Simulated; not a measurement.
Given this structure:

```cif
data_structure
_symmetry_space_group_name_H-M 'C 2/m'
_symmetry_Int_Tables_number 12
_cell_length_a 3.5813
_cell_length_b 3.8946
_cell_length_c 2.6147
_cell_angle_alpha 90.000
_cell_angle_beta 130.054
_cell_angle_gamma 90.000
_cell_volume 27.92
loop_
_atom_site_label
_atom_site_type_symbol
_atom_site_symmetry_multiplicity
_atom_site_Wyckoff_symbol
_atom_site_fract_x
_atom_site_fract_y
_atom_site_fract_z
_atom_site_occupancy
Rh1 Rh 2 a 0.00000 0.00000 0.00000 1
```

> Characterise the structure given above.

The element is rhodium. The symmetry is that of C2/m (No. 12), on a base-centred monoclinic lattice. The cell holds two atoms. Each Rh is bonded to twelve Rh in a distorted cuboctahedral arrangement at 2.61 to 2.79 Å. The bonds build a three-dimensional framework.

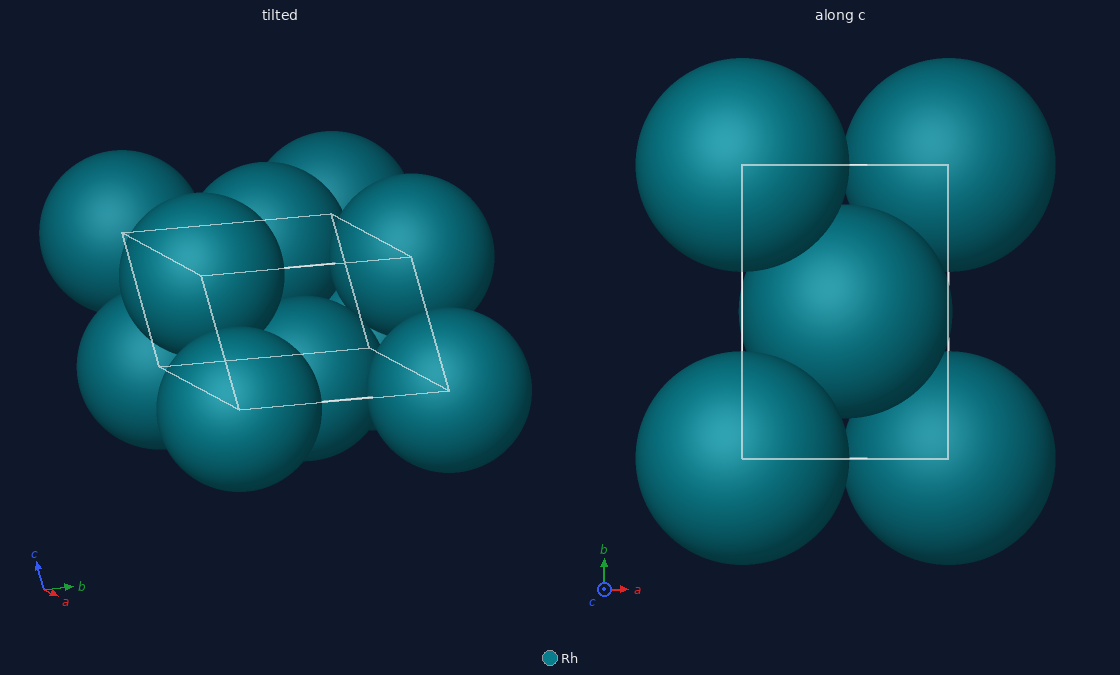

View slightly off an axis and along the c axis, drawn as a space-filling model. The conventional unit cell is drawn as a box.

The starting point was a structure based on an entry of the Materials Project. The cell was then strained or its atoms displaced on purpose. The program was used for an electronic-structure calculation on it.

Cost: the PBE single point behind this (8 atoms in its input) took 6.4 s on 8 threads of Intel Xeon 6975P-C (Granite Rapids), with a peak memory of 1.7 GiB. Launch command: `dft run input.yaml --threads 8 --pin off --max-ram 20480MiB --backend cpu --events-out ev --progress --plain --runs-dir out`. The host was shared, and the program was a development build.
